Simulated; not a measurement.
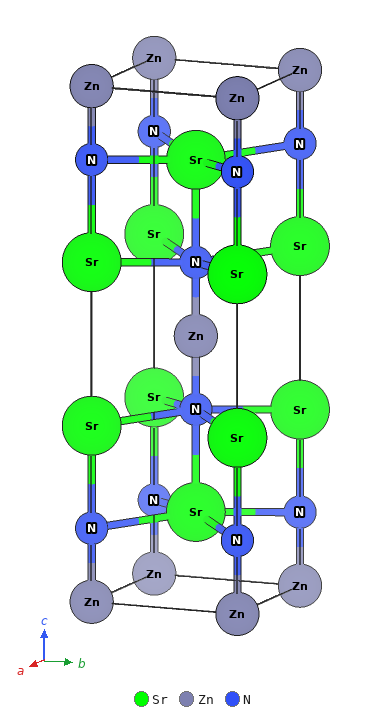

The crystal in a ball-and-stick representation, seen slightly off an axis. The conventional unit cell is outlined; an atom on or near a face, edge or corner is repeated at each equivalent position. Cell: a = 3.85 Å, b = 3.85 Å, c = 12.77 Å, α = 90.00°, β = 90.00°, γ = 90.00°.

It goes back to a structure as deposited in the Crystallography Open Database, scaled to 101.9 % of the listed volume. It is drawn as it came out of a relaxation with the program, DFT, PAW plane waves, r2SCAN.

State composition, symmetry and coordination.

The compound is Sr2ZnN2. Space group: I4/mmm (No. 139). Lattice: body-centred tetragonal. The cell comprises 2 formula units: 4 Sr, 2 Zn, 4 N. The neighbours of Sr are five N in a distorted square pyramidal arrangement at about 2.5 to 2.7 Å. Zn is surrounded by two N in a linear arrangement at about 1.8 Å. N is linked to five Sr and one Zn in a distorted octahedral arrangement (about 2.5 to 2.7 Å to Sr, 1.8 Å to Zn). With all bonds counted the structure is a three-dimensional framework. Leaving out the bonds to Sr, what remains is separate ZnN2 groups.

Method used: DFT, PAW plane waves, r2SCAN. It ran with a 500 eV plane-wave basis, k-points about 0.24 Å⁻¹ apart, Fermi-Dirac smearing of 0.012 eV, no spin polarisation.

What does the calculation say: metal or gapped?

A semiconductor at this level, with a gap of 1.14 eV on the k-mesh.

Give the Bader charge of each element.

Sr +1.46 e; Zn +0.52 e; N -1.72 e.

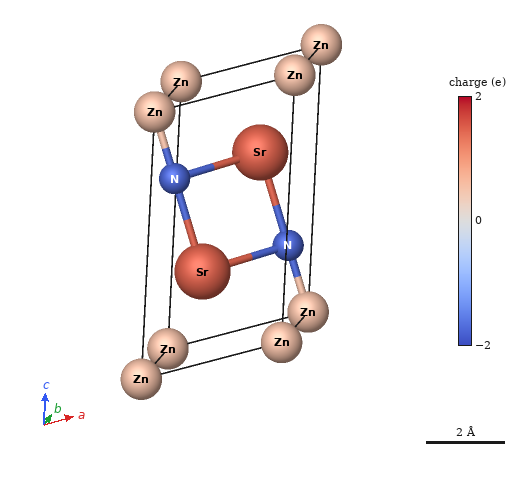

The atoms coloured by those charges. The run's cell of 5 atoms is drawn, so axes and origin can differ from the first picture.

Are forces and stress small enough to call this relaxed?

Yes. All forces vanish to within 0.01 eV/Å. The pressure is 0.0 GPa, close to zero.

The run behind this (5 atoms in its input) took 57 s (wall time) on 2 threads (processor not recorded). Launch command: `dft run input.yaml --threads 2 --pin off --max-ram 2560MiB --backend cpu --events-out ev --progress --plain --runs-dir out`. The program was a development build.
